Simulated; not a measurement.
## Single-point calculation, with input and output: C8H (part 1 of 3)

C8H (slab, 9 atoms in the cell), computed with DFT, revPBE, plane waves, PAW, spin-polarised.

The structure derives from a Materials Project entry. Figures and captions count atoms from 1; the log counts them from 0 in places.

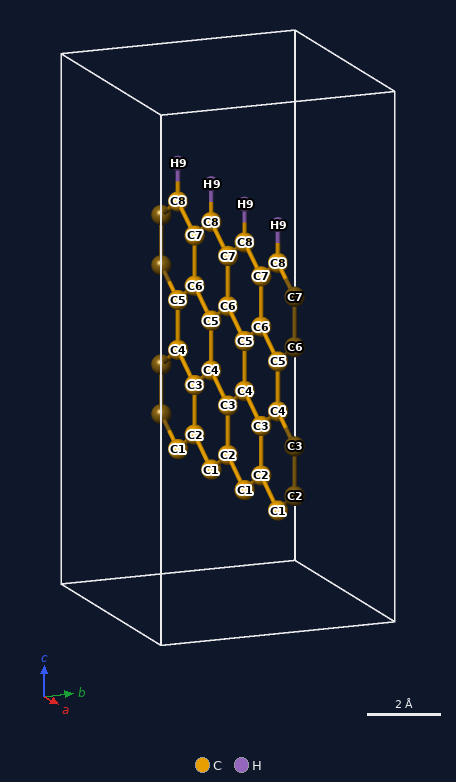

The input geometry (ball-and-stick view of the 3 repeat of the cell, with the vacuum cut short, seen slightly off an axis; neighbours outside the cell are drawn fainter; atoms are numbered from 1 in the order of the input). Near neighbours in the crystal (not all of them lie inside the picture): C has 2 C at 1.42 Å; C has 3 C at 1.40 to 1.44 Å; C has 2 C at 1.40 Å and 1 H at 1.10 Å; H has 1 C at 1.10 Å.

The input:
```yaml
crystal:
  lattice:
    - [2.458814022, 0.0, 0.0]
    - [0.0, 8.5228814198, 0.0]
    - [0.0, 0.0, 26.0979846874]
  atoms:
    - { symbol: C, position: [0.0, 0.0, 0.3256956467], spin: 0.2 }
    - { symbol: C, position: [0.5, 0.0, 0.3528930904], spin: 0.2 }
    - { symbol: C, position: [0.5, 0.0, 0.4072879777], spin: 0.2 }
    - { symbol: C, position: [0.0, 0.0, 0.4344854214], spin: 0.2 }
    - { symbol: C, position: [0.0, 0.0, 0.4892418178], spin: 0.2 }
    - { symbol: C, position: [0.5, 0.0, 0.5162144092], spin: 0.2 }
    - { symbol: C, position: [0.5, 0.0, 0.5713924563], spin: 0.2 }
    - { symbol: C, position: [0.0, 0.0, 0.5973957728], spin: 0.2 }
    - { symbol: H, position: [0.0, 0.0, 0.639369438], spin: 0.2 }
basis:
  xc_grid: 1
kpoints:
  mp_grid: { grid: [12, 4, 1] }
hamiltonian:
  xc: revpbe
scf:
  occupations: { method: gaussian, width: 0.1 }
output:
  forces: true
  eigenvalues: true
efield:
  axis: 3
  dipole_correction: true
  ramp_width: 0.04
magnetization:
  spin_polarized: true
```

Command:
```bash
dft run input.yaml --threads 1 --pin off --max-ram 2560MiB --backend cpu --events-out ev --progress --plain --runs-dir out
```

Output:
```
Engine: dft, x86_64-unknown-linux-gnu
Pseudopotentials: kind: paw
Pseudopotential: C, paw, valence charge 4, recommended cutoff 420 eV (normal), C.paw
Pseudopotential: H, paw, valence charge 1, recommended cutoff 420 eV (normal), H.paw
Functional definition: revPBE
  parameter kappa = 1.245
  parameter beta = 0.06672455060314922
  exchange = pbe_x(kappa = kappa, mu = beta*pi^2/3)
  correlation = pbe_c(beta = beta)
Crystal: 9 atoms, lattice volume = 546.914 Å³
Basis set: ecut = 420 eV, 10631 PW (Γ)
Bands: 27, of which v1, the nominal top of the filled ones, is band 17 counted from 1 (16 counted from 0)
Symmetry: 4 space group operations
k-points: 21 of 48
Non-local potential: C, projectors of the file, l = 0: 2, l = 1: 2, l = 2: 1
Non-local potential: H, projectors of the file, l = 0: 2, l = 1: 1
PAW form: soft (Blöchl's): semilocal exchange-correlation on the pseudo side does not see the compensation charge
PAW frozen core: C, regenerated for the run's functional, and the local potential with it (the file was generated under x = pbe(κ = 0.804, μ = 0.2195149727645171), c = pbe(β = 0.06672455060314922))
PAW one-centre angular grid: C, 110 points (default); XC on 64 Gauss nodes
PAW one-centre angular grid: H, 110 points (default); XC on 64 Gauss nodes
Initial density: superposition of atomic densities (neutral atoms: chi_scale 0, normalization atom)
Starting moments: Σ|m| = 1.8 μB on 9 of 9 sites
Initial wavefunctions: pseudopotential atomic-orbital guess
Functional: x = revpbe(κ = 1.245, μ = 0.2195149727645171), c = pbe(β = 0.06672455060314922)
```

The run behind this (9 atoms in its input) took 90 s on one thread of Intel Xeon Platinum 8488C (Sapphire Rapids), with a peak memory of 0.91 GiB. The host was shared, so the time is rough. The program was a development build.
